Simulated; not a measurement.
**What a change does: single-point calculation on InGaP2**

System: InGaP2 (4 atoms in the cell).
Method of run A: DFT PBEsol, scalar-relativistic, plane waves, PAW, no spin polarisation.

The structure derives from a Materials Project entry. Text and figures count atoms from 1; the logs count them from 0 in places.

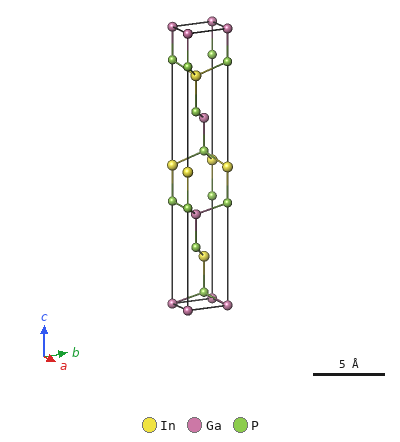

**Figure 1.** The input geometry (ball-and-stick view of the cell 3 times as large as that of the calculation, set on its symmetry axes, seen slightly off an axis). An atom can appear more than once, as a periodic image. Near neighbours in the periodic cell (some may lie outside the picture): In has 4 P at 2.52 to 2.58 Å; Ga has 4 P at 2.38 to 2.45 Å; P has 1 Ga at 2.38 Å and 3 In at 2.52 Å; P has 3 Ga at 2.45 Å and 1 In at 2.58 Å.

### Input file, run A
```yaml
crystal:
  lattice:
    - [2.0273717651, 1.1705036343, 6.6343427726]
    - [-2.0273717651, 1.1705036343, 6.6343427726]
    - [0.0, -2.3410072687, 6.6343427726]
  atoms:
    - { symbol: In, position: [0.500247, 0.500247, 0.500247] }
    - { symbol: Ga, position: [0.000219, 0.000219, 0.000219] }
    - { symbol: P, position: [0.119575, 0.119575, 0.119575] }
    - { symbol: P, position: [0.629958, 0.629958, 0.629958] }
basis:
  ecutwfc: 420
kpoints:
  mp_grid: { grid: [12, 12, 12] }
hamiltonian:
  xc: pbesol
scf:
  occupations: { method: gaussian, width: 0.02 }
output:
  forces: true
  stress: true
  eigenvalues: true
  populations: true
  write_density: true
  write_potential: true
  elf: true
  volumetric_format: npy
```

Launched with:
```bash
dft run input.yaml --threads 1 --pin off --max-ram 2560MiB --backend cpu --events-out ev --progress --plain --runs-dir out
```

Hardware: 1 thread of AMD EPYC (Zen 3), 32 GiB of memory available, shared host.

### Output, shortened to warnings, some set-up lines, iterations and results (run A)
```
Basis set: ecut = 420 eV, 1853 PW (Γ), FFT grids on a1−a2, a2, −a2+a3, exchange–correlation on 60×96×60 points (8 copies of the dense FFT grid, shifted against one another)
Symmetry: 6 space group operations
k-points: 189 of 1728 (time reversal used)
Initial density: superposition of atomic densities (neutral atoms: chi_scale 0, normalization atom), corrected by the library's trained network
[...]
SCF iter   1: F=—  HF=-10749.765363 eV  |F-HF|=—  |Δ(HF+E_count)|=         —  Δρ=4.98e-3  dr2=4.16e-2  ethr=1.77e-3  ⟨swp⟩=7.1  Hψ=22503  notcnv=0
SCF iter   2: F=—  HF=-10749.750814 eV  |F-HF|=—  |Δ(HF+E_count)|=   1.45e-2  Δρ=2.27e-3  dr2=7.49e-3  ethr=1.15e-4  ⟨swp⟩=2.3  Hψ=7330  notcnv=0
SCF iter   3: F=—  HF=-10749.749252 eV  |F-HF|=—  |Δ(HF+E_count)|=   1.56e-3  Δρ=7.24e-4  dr2=5.64e-4  ethr=2.08e-5  ⟨swp⟩=2.6  Hψ=8518  notcnv=0
SCF iter   4: F=—  HF=-10749.749184 eV  |F-HF|=—  |Δ(HF+E_count)|=   6.78e-5  Δρ=3.33e-4  dr2=1.73e-4  ethr=1.57e-6  ⟨swp⟩=2.0  Hψ=7807  notcnv=0
SCF iter   5: F=—  HF=-10749.749237 eV  |F-HF|=—  |Δ(HF+E_count)|=   5.31e-5  Δρ=1.27e-4  dr2=2.19e-5  ethr=4.81e-7  ⟨swp⟩=2.0  Hψ=7540  notcnv=0
SCF iter   6: F=—  HF=-10749.749247 eV  |F-HF|=—  |Δ(HF+E_count)|=   1.01e-5  Δρ=4.25e-5  dr2=2.13e-6  ethr=6.07e-8  ⟨swp⟩=2.0  Hψ=7571  notcnv=0
SCF iter   7: F=—  HF=-10749.749250 eV  |F-HF|=—  |Δ(HF+E_count)|=   2.62e-6  Δρ=1.01e-5  dr2=1.32e-7  ethr=5.92e-9  ⟨swp⟩=2.0  Hψ=7663  notcnv=0
SCF iter   8: F=-10749.749250 eV  HF=-10749.749250 eV  |F-HF|=2.83e-9  |Δ(HF+E_count)|=   1.22e-7  Δρ=2.88e-6  dr2=1.19e-8  ethr=2.78e-10  ⟨swp⟩=11.6  Hψ=30095  notcnv=0
SCF 1 converged in 8 iterations: F = -10749.749250 eV  dr2 = 1.19e-8
SCF converged after 8 iterations
Free energy (F): -10749.749250 eV
Harris-Foulkes:  -10749.749250 eV  (|F-HF|=2.83e-9)
Internal energy: -10749.749250 eV  (E = F + TS)
E sigma→0 (E₀):  -10749.749250 eV
Fermi energy:    6.781778 eV
--- Per-component energies (eV) ---
  E_band       = -128.686412
  E_kinetic    = 497.104784
  E_local      = -3667.242796  (includes V_loc(G=0)·N_el)
  E_nonlocal   = 862.899103
  E_hartree    = 1593.861391
  E_xc         = -402.389534
  E_vxc        = -277.370855  (∫ρ·V_xc dr)
  E_paw        = -7143.253275  (= ΣΔE_a)
  E_vpaw       = -731.796118  (= ΣTr[D̂ρ^β])
  E_aug_tail   = -0.000082  (compensation charges beyond the density's cutoff)
  E_ewald      = -2491.919914
  E_core_change = 1.191072  (= ΣΔE_core)
  E_smearing   = -0.000000  (= −TS)
  E_closure    = 0.000000  (closes the sum)
  Σ components = -10749.749250   (vs F -10749.749250, Δ=0.00e0)
--- Forces (eV/Å), atoms counted from 1 ---
  atom   1  In     0.00000000    -0.00000000     0.03844097
  atom   2  Ga     0.00000000    -0.00000000     0.01234990
  atom   3  P      0.00000000    -0.00000000     0.00619072
  atom   4  P      0.00000000     0.00000000    -0.05696837
  max |Σ_I F_I| component: 1.32e-5 eV/Å
--- Stress (GPa, compression-positive) ---
       -2.608982       0.000000       0.000000
        0.000000      -2.608982      -0.000000
        0.000000      -0.000000      -2.586870
  P = ⅓ Tr σ = -2.6016 GPa (-26.016 kbar)
--- Löwdin populations: 4 sites ---
  site symbol       q [e]
     0     In     12.7417
     1     Ga     12.9504
     2      P      5.1659
     3      P      5.0521
  spilling = 0.002499 (of n_electrons = 36.000000)
```

For run B the input was changed thus:
```diff
-  mp_grid: { grid: [12, 12, 12] }
+  mp_grid: { grid: [6, 6, 6] }
-  xc: pbesol
+  xc: hse06
-  populations: true
```

Predict how the results change.

The total energies belong to different methods, so their difference says nothing on which is more stable or more accurate. The gap on the mesh goes from 0.48 to 1.34 eV. The pressure goes from −2.60 to −1.86 GPa. The largest force goes from 0.057 to 0.094 eV/Å. The functional changes from PBEsol to HSE06. The SCF takes 17 iterations against 8. The irreducible k-points go from 189 to 32. On the same kind of shared host run B took about 5.9 times as long.

### Output, shortened to warnings, some set-up lines, iterations and results (run B)
```
Warning: output.stress: scf.convergence.dr2_threshold = 1e-7 eV (the SCF's general default) is looser than the 4e-10 eV advised for a printed stress (1e-10 eV for each atom of the cell: 4). What an SCF threshold leaves in a stress goes as its square root, and in the free energy as the threshold itself, and one threshold admits the most on a small cell: of the crystals measured, under no hybrid …
Warning: output.stress: scf.exx.energy_threshold = 1e-6 eV is looser than the 4e-8 eV advised for a stress under a hybrid functional (1e-8 eV for each atom of the cell: 4). Every SCF of the exchange loop can meet its threshold on dr2 while the loop round them stops early: no threshold on dr2 bounds what that leaves in the stress. Set scf.exx.energy_threshold to 4e-8 eV or tighter. The threshold …
Basis set: ecut = 420 eV, 1853 PW (Γ), FFT grids on a1−a2, a2, −a2+a3, exchange–correlation on 60×96×60 points (8 copies of the dense FFT grid, shifted against one another)
Symmetry: 6 space group operations
k-points: 32 of 216 (time reversal used)
Initial density: superposition of atomic densities (neutral atoms: chi_scale 0, normalization atom), corrected by the library's trained network
[...]
SCF iter   1: F=—  HF=-10893.407631 eV  |F-HF|=—  |Δ(HF+E_count)|=         —  Δρ=1.85e-3  dr2=7.89e-3  ethr=1.77e-3  ⟨swp⟩=8.9  Hψ=3267  notcnv=1
SCF iter   2: F=—  HF=-10893.406561 eV  |F-HF|=—  |Δ(HF+E_count)|=   1.07e-3  Δρ=7.67e-4  dr2=1.41e-3  ethr=2.19e-5  ⟨swp⟩=6.0  Hψ=2286  notcnv=0  defer=32
SCF iter   3: F=—  HF=-10893.406319 eV  |F-HF|=—  |Δ(HF+E_count)|=   2.43e-4  Δρ=2.80e-4  dr2=1.41e-4  ethr=3.92e-6  ⟨swp⟩=4.6  Hψ=1793  notcnv=0  defer=16
SCF iter   4: F=-10893.406390 eV  HF=-10893.406380 eV  |F-HF|=1.04e-5  |Δ(HF+E_count)|=   6.11e-5  Δρ=1.37e-4  dr2=2.95e-5  ethr=3.93e-7  ⟨swp⟩=4.1  Hψ=1847  notcnv=0  defer=4
SCF 1 stopped early in 4 iterations: F = -10893.406390 eV  dr2 = 2.95e-5
[... 10 lines ...]
SCF iter   3: F=—  HF=-10898.948582 eV  |F-HF|=—  |Δ(HF+E_count)|=   1.10e-6  Δρ=1.05e-5  dr2=1.37e-7  ethr=3.36e-10  ⟨swp⟩=5.0  Hψ=2360  notcnv=0  defer=1
SCF iter   4: F=—  HF=-10898.948582 eV  |F-HF|=—  |Δ(HF+E_count)|=   3.42e-8  Δρ=1.83e-6  dr2=7.95e-9  ethr=3.36e-10  ⟨swp⟩=3.0  Hψ=1461  notcnv=0
SCF iter   5: F=—  HF=-10898.948582 eV  |F-HF|=—  |Δ(HF+E_count)|=   3.35e-8  Δρ=1.82e-6  dr2=3.92e-9  ethr=9.78e-12  ⟨swp⟩=5.2  Hψ=2517  notcnv=0  defer=1
SCF iter   6: F=-10898.948582 eV  HF=-10898.948582 eV  |F-HF|=2.18e-11  |Δ(HF+E_count)|=   1.17e-9  Δρ=1.64e-7  dr2=2.79e-10  ethr=9.78e-12  ⟨swp⟩=3.0  Hψ=1499  notcnv=0
SCF 3 converged in 6 iterations: F = -10898.948582 eV  dr2 = 2.79e-10
  Residual-converged pass: ⟨swp⟩=3.9  Hψ=1892  notcnv=0  max |occ|·‖R‖ = 6.2e-7 eV (tolerance 6.3e-7 eV)  dr2=2.79e-10  dr2_onsite=5.97e-12  max |Δocc| = 0.0e0
hybrid outer 2: dexx = +1.226e-6 eV, tail = 1.72e-8 eV, Δε = 2.17e-3 eV (about 5.30e-5 eV left of the loop's levels), ΔF = 4.85e-3 eV/Å (tail 5.50e-4)
hybrid SCF converged: 2 outer / 13 inner (+4 warm-up), last move |dexx| = 1.23e-6 eV, tail = 1.72e-8 eV
Stability not checked: this state was not tested for a lower state beside it, because the functional holds exact exchange (a hybrid, or Hartree-Fock), whose exchange loop this test does not read (fock_operator; see scf.lower_state_search)
Free energy (F): -10898.948582 eV
Frozen-core exchange: fock
Harris-Foulkes:  -10898.948582 eV  (|F-HF|=2.18e-11)
Internal energy: -10898.948582 eV  (E = F + TS)
E sigma→0 (E₀):  -10898.948582 eV
Fermi energy:    6.895904 eV
--- Per-component energies (eV) ---
  E_band       = -190.737331
  E_kinetic    = 496.405534
  E_local      = -3669.256207  (includes V_loc(G=0)·N_el)
  E_nonlocal   = 861.246314
  E_hartree    = 1602.701553
  E_xc         = -325.346203
  E_vxc        = -222.826291  (∫ρ·V_xc dr)
  E_exx        = -96.476935  (= α·E_x^exact, valence–valence)
  E_paw        = -7276.774814  (= ΣΔE_a)
  E_vpaw       = -668.755745  (= ΣTr[D̂ρ^β])
  E_aug_tail   = -0.000082  (compensation charges beyond the density's cutoff)
  E_ewald      = -2491.919914
  E_core_change = 0.472171  (= ΣΔE_core)
  E_smearing   = -0.000000  (= −TS)
  E_closure    = 0.000001  (closes the sum)
  Σ components = -10898.948582   (vs F -10898.948582, Δ=-3.64e-12)
--- Forces (eV/Å), atoms counted from 1 ---
  atom   1  In    -0.00000000    -0.00000000     0.02886711
  atom   2  Ga     0.00000000    -0.00000000     0.01909631
  atom   3  P      0.00000000    -0.00000000     0.04565157
  atom   4  P      0.00000000     0.00000000    -0.09361657
  max |Σ_I F_I| component: 1.58e-6 eV/Å
--- Stress (GPa, compression-positive) ---
       -1.861026       0.000000       0.000000
        0.000000      -1.861026       0.000000
       -0.000000       0.000000      -1.868163
  P = ⅓ Tr σ = -1.8634 GPa (-18.634 kbar)
```

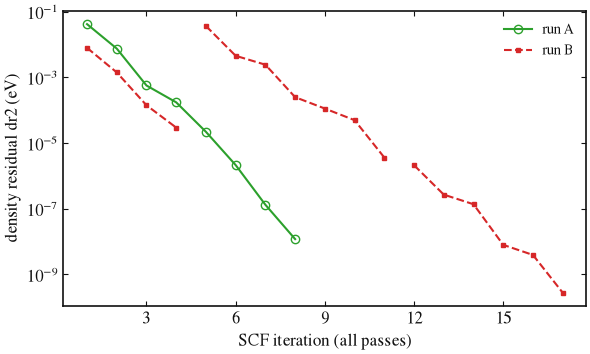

**Figure 2.** Convergence of the two runs: density residual dr2 against the SCF iteration. A break in a curve parts two SCF passes. Run A takes 8 iterations in all, and run B takes 17.

### The two runs side by side

| quantity | run A | run B |
| --- | --- | --- |
| outcome | converged | converged |
| free energy per atom (eV) | −2687.4373 | −2724.7371 |
| gap on the mesh (eV) | 0.48 | 1.34 |
| pressure (GPa) | −2.60 | −1.86 |
| largest force (eV/Å) | 0.057 | 0.094 |
| SCF iterations | 8 | 17 |
| irreducible k-points | 189 | 32 |
| plane waves at Γ | 1853 | 1853 |
| wall time (shared host) | 38 s | 3.8 min |

For run B: Warnings: the exchange loop's threshold is looser than advised for the stress; the SCF threshold is looser than advised for the printed stress.
